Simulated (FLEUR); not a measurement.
## A series of single points on Te

System: Te (P3₁21, 3 atoms in the cell).
Method: Kohn-Sham DFT of a periodic cell, SCAN, all-electron, no spin polarisation (FLEUR MaX-R8.1 (later development tree)).

The 5 runs differ only in the geometry, by an even scaling of the cell at fixed fractional positions. The structure derives from an entry of the Crystallography Open Database.

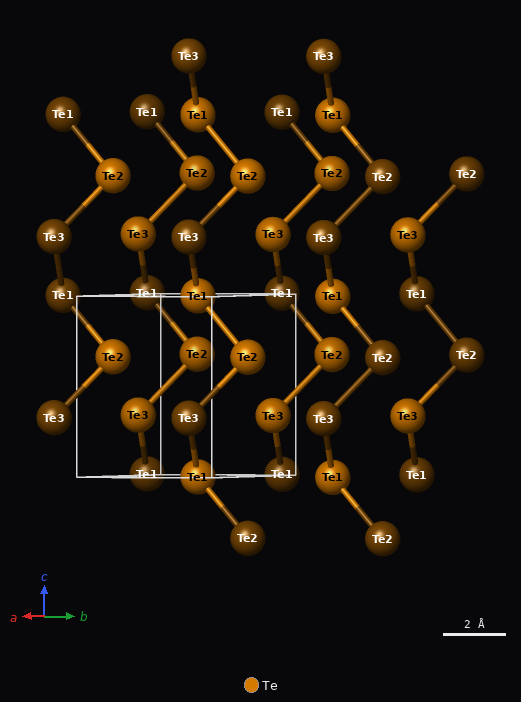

Figure 1. The structure of run 3 (ball-and-stick view of the cell of the calculation, repeated 1 × 2 × 2, seen at an oblique angle; neighbours outside the cell are drawn fainter; atoms are numbered from 1 in the order of the input).

**Input of run 3**
```
<?xml version="1.0" encoding="UTF-8" standalone="no"?>
<fleurInput fleurInputVersion="0.39">
   <comment>
      Te                                                                                                  
   </comment>
   <calculationSetup>
      <cutoffs Kmax="4.1" Gmax="12.7" GmaxXC="12.7" numbands="0"/>
      <scfLoop itmax="60" minDistance="0.00001" maxIterBroyd="15" imix="Anderson" alpha="0.05" precondParam="0.0" spinf="2.0" sdNocoIR="T"/>
      <coreElectrons ctail="F" frcor="F" kcrel="0" coretail_lmax="0"/>
      <xcFunctional name="LibXC" relativisticCorrections="F">
         <LibXCName exchange="mgga_x_scan" correlation="mgga_c_scan"/>
         <AuxGGA exchange="117" correlation="130"/>
      </xcFunctional>
      <magnetism jspins="1"/>
      <soc l_soc="F" theta="0.0" phi="0.0" spav="F"/>
      <expertModes spex="0" secvar="F"/>
      <geometryOptimization l_f="F" forcealpha="1.0" forcemix="BFGS" epsdisp="0.00001" epsforce="0.00001"/>
      <ldaU l_linMix="F" mixParam="0.05" spinf="1.0"/>
   </calculationSetup>
   <cell>
      <bzIntegration valenceElectrons="66.0" mode="hist" fermiSmearingEnergy="0.00183747">
         <kPointListSelection listName="default-1"/>
         <!-- k-points included here -->
         <xi:include xmlns:xi="http://www.w3.org/2001/XInclude" href="kpts.xml"> </xi:include>
      </bzIntegration>
      <!-- symmetry operations included here -->
      <xi:include xmlns:xi="http://www.w3.org/2001/XInclude" href="sym.xml"> </xi:include>
      <bulkLattice scale="1.0000000000">
         <bravaisMatrix>
            <row-1>    8.4168401589683999     0.0000000000000000     0.0000000000000000</row-1>
            <row-2>   -4.2084200794841999     7.2891973973430435     0.0000000000000000</row-2>
            <row-3>    0.0000000000000000     0.0000000000000000    11.1947375621304008</row-3>
         </bravaisMatrix>
      </bulkLattice>
   </cell>
   <atomSpecies>
      <species name="Tellurium (Te)" element="Te" atomicNumber="52">
         <mtSphere radius="2.43" gridPoints="829" logIncrement="0.016"/>
         <atomicCutoffs lmax="10" lnonsphr="8"/>
         <electronConfig flipSpins="F">
            <coreConfig>(1s1/2) (2s1/2) (2p1/2) (2p3/2) (3s1/2) (3p1/2) (3p3/2) (4s1/2) (3d3/2) (3d5/2)</coreConfig>
            <valenceConfig>(4p1/2) (4p3/2) (5s1/2) (4d3/2) (4d5/2) (5p1/2) (5p3/2)</valenceConfig>
            <stateOccupation state="(5p1/2)" spinUp="0.666667" spinDown="0.666667"/>
            <stateOccupation state="(5p3/2)" spinUp="1.333333" spinDown="1.333333"/>
         </electronConfig>
         <energyParameters s="5" p="5" d="5" f="4"/>
         <lo type="SCLO" l="1" n="4" eDeriv="0"/>
         <lo type="SCLO" l="1" n="4" eDeriv="1"/>
         <lo type="SCLO" l="2" n="4" eDeriv="0"/>
         <lo type="SCLO" l="2" n="4" eDeriv="1"/>
         <lo type="SCLO" l="0" n="5" eDeriv="2"/>
         <lo type="SCLO" l="3" n="4" eDeriv="2"/>
      </species>
   </atomSpecies>
   <atomGroups>
      <atomGroup species="Tellurium (Te)">
         <relPos label="                   1">-.2690000000 -.2690000000 .0000000000</relPos>
         <relPos label="                   2">.0000000000 .2690000000 -1.000/3.000</relPos>
         <relPos label="                   3">.2690000000 .0000000000 1.000/3.000</relPos>
         <force calculate="T" relaxXYZ="TTT"/>
      </atomGroup>
   </atomGroups>
   <output dos="F" band="F" slice="F">
      <checks vchk="F" cdinf="F"/>
      <bandDOS minEnergy="-.5*Htr" maxEnergy="0.5*Htr" sigma="0.015" storeEVData="T"/>
      <vacuumDOS vacdos="F" integ="F" star="F" nstars="0" locx1="0.0" locy1="0.0" locx2="0.0" locy2="0.0" nstm="0" tworkf="0.0"/>
      <unfoldingBand unfoldBand="F" supercellX="1" supercellY="1" supercellZ="1"/>
      <plotting iplot="0" polar="F">
         <plot TwoD="T" vec1="  1.0  0.0  0.0" vec2="  0.0  1.0  0.0" vec3="  0.0  0.0  1.0" zero="  0.0  0.0  0.0" file="plot"/>
      </plotting>
      <chargeDensitySlicing numkpt="0" minEigenval="0.0" maxEigenval="0.0" nnne="0" pallst="F"/>
      <specialOutput eonly="F"/>
      <moessbauerParams electricFieldGradient="T" isomerShift="T" coreHyperfine="T" valenceHyperfine="T"/>
      <magneticCircularDichroism mcd="F" energyLo="-10.0" energyUp="0.0"/>
   </output>
  <!-- We include the file relax.xml here to enable relaxations (see documentation) -->
  <xi:include xmlns:xi="http://www.w3.org/2001/XInclude" href="relax.xml"> <xi:fallback/> </xi:include>
</fleurInput>
```

Command:
```bash
inpgen -f crystal.txt -profile fastHighL; fleur_MPI
```

Run 4 has the same physical settings and fractional positions; its lattice vectors (Å) are:
```
   4.512612    0.000000    0.000000
  -2.256306    3.908037    0.000000
   0.000000    0.000000    6.001956
```

**Results, with one run withheld**

| run | volume per atom (Å³) | free energy per atom, from the lowest run given (meV) | gap on the mesh (eV) |
| --- | --- | --- | --- |
| 1 | 31.890 | 21.58 | 0.67 |
| 2 | 32.568 | 9.31 | 0.69 |
| 3 | 33.925 | 0.00 | 0.72 |
| 4 | 35.282 | ? | ? |
| 5 | 35.961 | 16.49 | 0.75 |

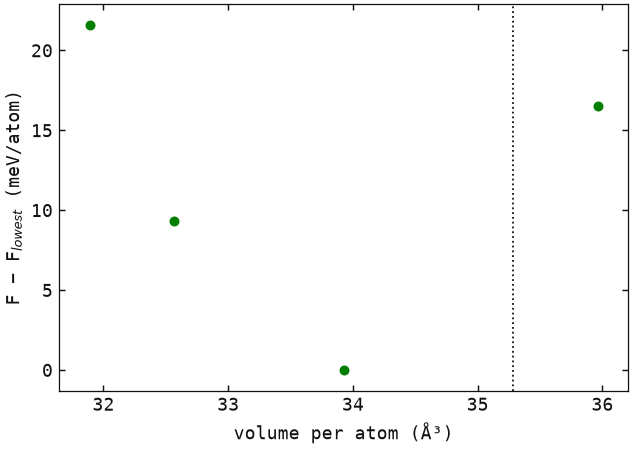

Figure 2. Free energy per atom of the runs given; the dotted line marks run 4.

Estimate the energy of run 4 from the others.

A quadratic polynomial in V^(−2/3) (the Birch–Murnaghan form), fitted to the 4 runs given, misses them by at most 0.07 meV per atom. With x = V^(−2/3) − 0.09618 Å⁻², it reads F = 0.82754 + 2127.5 x + 1.2961e+06 x² (meV per atom). At run 4 it gives 7.41 meV per atom, and the run itself gives 7.55. The fit has its minimum at 33.959 Å³ per atom, where V d²F/dV² gives 49.4 GPa. Cell shape and fractional positions are held, so this is the stiffness under even scaling; the relaxed bulk modulus wasn't computed and can be far lower in a crystal of layers, chains or molecules like this one. The gap on the mesh goes, without turning, from 0.67 eV in run 1 to 0.75 eV in run 5; run 4 has 0.75 eV. These are gaps of this functional on this mesh, which can miss the band edges; they aren't the measured gap.

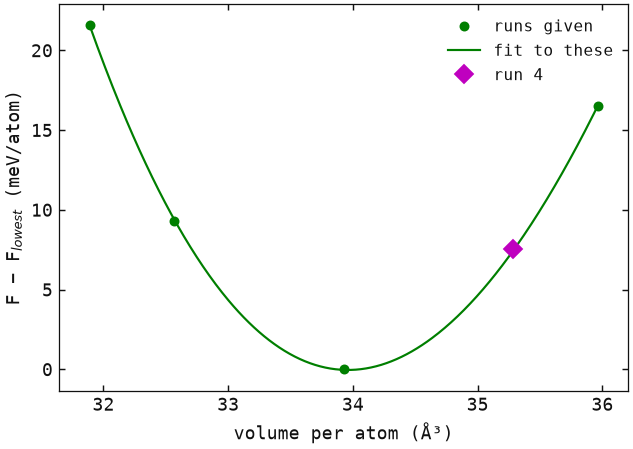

Figure 3. The fit and the withheld run.

**End of the output (run 4)**
```
[...]
The functional 'Perdew, Burke & Ernzerhof' is a correlation functional, it belongs to the 'GGA' family and is defined in the reference(s):
[1] J. P. Perdew, K. Burke, and M. Ernzerhof.,  Phys. Rev. Lett. 77, 3865 (1996)
[2] J. P. Perdew, K. Burke, and M. Ernzerhof.,  Phys. Rev. Lett. 78, 1396 (1997)
 Using same functional for VXC and EXC

 Iteration:    16   Distance:       0.00005637 me/bohr^3
The functional 'Hammer, Hansen, and Norskov' is an exchange functional, it belongs to the 'GGA' family and is defined in the reference(s):
[1] B. Hammer, L. B. Hansen, and J. K. Nørskov.,  Phys. Rev. B 59, 7413 (1999)
The functional 'Perdew, Burke & Ernzerhof' is a correlation functional, it belongs to the 'GGA' family and is defined in the reference(s):
[1] J. P. Perdew, K. Burke, and M. Ernzerhof.,  Phys. Rev. Lett. 77, 3865 (1996)
[2] J. P. Perdew, K. Burke, and M. Ernzerhof.,  Phys. Rev. Lett. 78, 1396 (1997)
 Using same functional for VXC and EXC

 Iteration:    17   Distance:       0.00005417 me/bohr^3
The functional 'Hammer, Hansen, and Norskov' is an exchange functional, it belongs to the 'GGA' family and is defined in the reference(s):
[1] B. Hammer, L. B. Hansen, and J. K. Nørskov.,  Phys. Rev. B 59, 7413 (1999)
The functional 'Perdew, Burke & Ernzerhof' is a correlation functional, it belongs to the 'GGA' family and is defined in the reference(s):
[1] J. P. Perdew, K. Burke, and M. Ernzerhof.,  Phys. Rev. Lett. 77, 3865 (1996)
[2] J. P. Perdew, K. Burke, and M. Ernzerhof.,  Phys. Rev. Lett. 78, 1396 (1997)
 Using same functional for VXC and EXC

 Iteration:    18   Distance:       0.00001830 me/bohr^3
The functional 'Hammer, Hansen, and Norskov' is an exchange functional, it belongs to the 'GGA' family and is defined in the reference(s):
[1] B. Hammer, L. B. Hansen, and J. K. Nørskov.,  Phys. Rev. B 59, 7413 (1999)
The functional 'Perdew, Burke & Ernzerhof' is a correlation functional, it belongs to the 'GGA' family and is defined in the reference(s):
[1] J. P. Perdew, K. Burke, and M. Ernzerhof.,  Phys. Rev. Lett. 77, 3865 (1996)
[2] J. P. Perdew, K. Burke, and M. Ernzerhof.,  Phys. Rev. Lett. 78, 1396 (1997)
 Using same functional for VXC and EXC

 Iteration:    19   Distance:       0.00000871 me/bohr^3

 ********************************************************************
 Run finished successfully
 Stop message:
   all done
 ********************************************************************
```

Time and hardware: 5 timed runs behind this (SCAN equation of state; inputs of 3 atoms) took 6.2 to 9.3 min of wall time each (median 7.2 min), on one thread of Arm Neoverse V2. The hosts were shared, so the times are rough.
